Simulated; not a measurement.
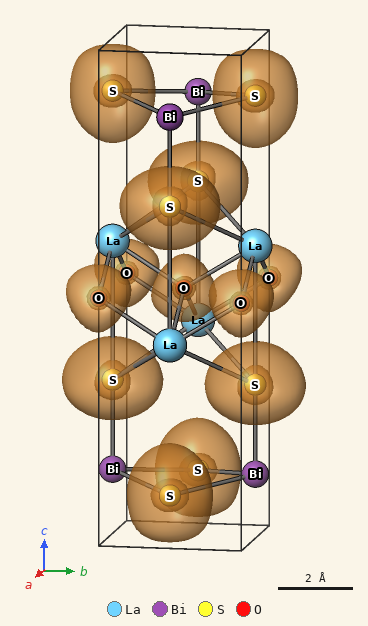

*LaBiS₂O. Isosurface of the ELF at 0.65 (orange), seen slightly off an axis. Core shells and regions of very low density are left out. Sticks mark near contacts.*

Space group P4/nmm; a structure from a database of computed crystals, not necessarily the ambient phase.

Method: DFT LDA, scalar-relativistic, plane waves, PAW.

Identify the bonds, lone pairs and shells in this picture.

At this value the surface marks out two regions wrapped around O (the valence shell of each) and four regions wrapped around S (the valence shell of each), counted in one cell of 10 atoms. Any copies at cell faces, edges or corners count once.

Values along the shortest contacts:
La–O (2.34 Å): the ELF is about 0.30 at the midpoint (an ionic contact with no shared pair). Bi–S (2.49 Å): the ELF peaks at about 0.80 in the valence shell of S, 0.8 Å from its nucleus, and is about 0.45 at the midpoint.

Does the calculation give a band gap?

It is gapped, with a Kohn–Sham gap of 0.79 eV on the k-point mesh, an upper bound to the gap of this method.

Timing: the LDA cell relaxation behind this (10 atoms in its input) needed 38 s (wall time) on 8 threads of Intel Xeon 6975P-C (Granite Rapids), with a peak memory of 1.3 GiB. The host was shared with other jobs. The program was a development build.
